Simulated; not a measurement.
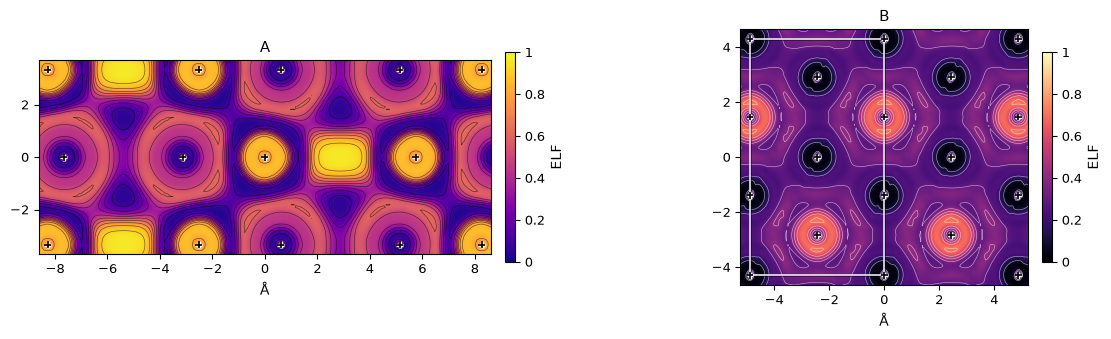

The electron localisation function of 2 systems, each on a plane through atoms (crosses mark nuclei in the plane).

Method: DFT PBEsol, scalar-relativistic, plane waves, PAW.

System 1: Ca2Bi, the (11̄0) plane of the conventional cell. Space group I4/mmm.

System 2: Ga2Os, the (001) plane of the conventional cell. Space group Fddd; changed on purpose from its base cell (volume × 1.10, shape and atoms relaxed); computed pressure about −15 GPa in this cell; computed without spin polarisation.

```cif
data_structure
_symmetry_space_group_name_H-M 'P 1'
_symmetry_Int_Tables_number 1
_cell_length_a 4.8779
_cell_length_b 8.5924
_cell_length_c 8.8285
_cell_angle_alpha 90.000
_cell_angle_beta 90.000
_cell_angle_gamma 90.000
_cell_volume 370.03
loop_
_atom_site_label
_atom_site_type_symbol
_atom_site_fract_x
_atom_site_fract_y
_atom_site_fract_z
_atom_site_occupancy
Ga1 Ga 0.25000 0.08048 0.25000 1
Ga2 Ga 0.75000 0.58048 0.25000 1
Ga3 Ga 0.75000 0.08048 0.75000 1
Ga4 Ga 0.25000 0.58048 0.75000 1
Ga5 Ga 0.25000 0.41952 0.25000 1
Ga6 Ga 0.75000 0.91952 0.25000 1
Ga7 Ga 0.75000 0.41952 0.75000 1
Ga8 Ga 0.25000 0.91952 0.75000 1
Ga9 Ga 0.00000 0.16952 0.00000 1
Ga10 Ga 0.50000 0.66952 0.00000 1
Ga11 Ga 0.50000 0.16952 0.50000 1
Ga12 Ga 0.00000 0.66952 0.50000 1
Ga13 Ga 0.50000 0.33048 0.00000 1
Ga14 Ga 0.00000 0.83048 0.00000 1
Ga15 Ga 0.00000 0.33048 0.50000 1
Ga16 Ga 0.50000 0.83048 0.50000 1
Os1 Os 0.75000 0.25000 0.25000 1
Os2 Os 0.25000 0.75000 0.25000 1
Os3 Os 0.25000 0.25000 0.75000 1
Os4 Os 0.75000 0.75000 0.75000 1
Os5 Os 0.50000 0.00000 0.00000 1
Os6 Os 0.00000 0.50000 0.00000 1
Os7 Os 0.00000 0.00000 0.50000 1
Os8 Os 0.50000 0.50000 0.50000 1
```

Question: Which map belongs to which system?

Answer: Panel A is system 1, Ca2Bi: the plane holds Ca and Bi. Ca–Bi (3.13 Å): the ELF peaks at about 0.60 in the valence shell of Bi, 1.4 Å from its nucleus, and is about 0.45 at the midpoint. Panel B is system 2, Ga2Os: the plane holds Ga and Os. Ga–Ga (2.80 Å): the ELF is about 0.30 at the midpoint: no localised pair shows between them.

Wall time of the runs with 6 atoms in the input: PBEsol fixed-volume relaxation, 2.7 min; PBEsol relaxation, 3.3 min. They ran on one thread of Arm Neoverse V1. Launch command: `dft run input.yaml --threads 1 --pin off --max-ram 2560MiB --backend cpu --events-out ev --progress --plain --runs-dir out`. The times give a sense of scale, and aren't a controlled comparison. The hosts were shared, and the program was a development build.
